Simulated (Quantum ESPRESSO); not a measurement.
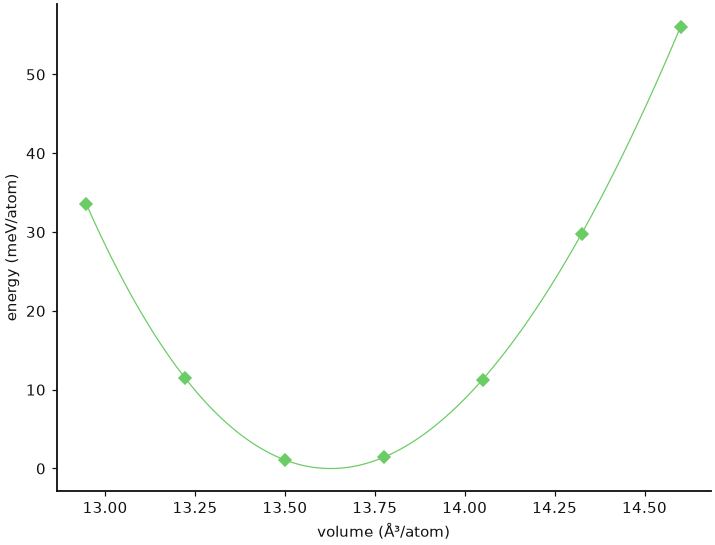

The plot gives the computed energy against volume.

Method: plane-wave DFT, no spin polarisation; energies at scaled volumes of the given cell, shape and fractions fixed, counted from the fit's minimum, third-order Birch-Murnaghan fit (Quantum ESPRESSO 7.5). Level: PBEsol.

> For which of these solids was it computed?
A. Cu, Cmcm (No. 63)
B. Al₂Cu, P4/mmm (No. 123)
C. Ta₂C, P-3m1 (No. 164)

C, Ta₂C: energy from 1.12 meV/atom to 56.08 meV/atom, V0 13.63 Å³/atom, B0 291 GPa. The others give: Al₂Cu, energy from 0.14 meV/atom to 31.58 meV/atom, V0 15.83 Å³/atom, B0 98.3 GPa; Cu, energy from 0.26 meV/atom to 22.43 meV/atom, V0 11.91 Å³/atom, B0 152 GPa.

For Al₂Cu, limits of the calculation: the atomic fractions, and in a volume scan the shape, are frozen while scaling, which makes layered, chain and framework solids too stiff.

For Cu, limits of the calculation: the atomic fractions, and in a volume scan the shape, are frozen while scaling, which makes layered, chain and framework solids too stiff.

For Ta₂C, limits of the calculation: the atomic fractions, and in a volume scan the shape, are frozen while scaling, which makes layered, chain and framework solids too stiff.

Timing: 3 timed runs behind this (PBEsol equation of state; inputs of 2 to 3 atoms) took 2.7 to 6.6 min of wall time each, on 2 MPI ranks of various Arm Neoverse and Intel Xeon processors. Launch command: `OMP_NUM_THREADS=1 mpirun -n 2 pw.x -nk 2 -in pw.in > pw.out`. The hosts were shared, so the times are rough.
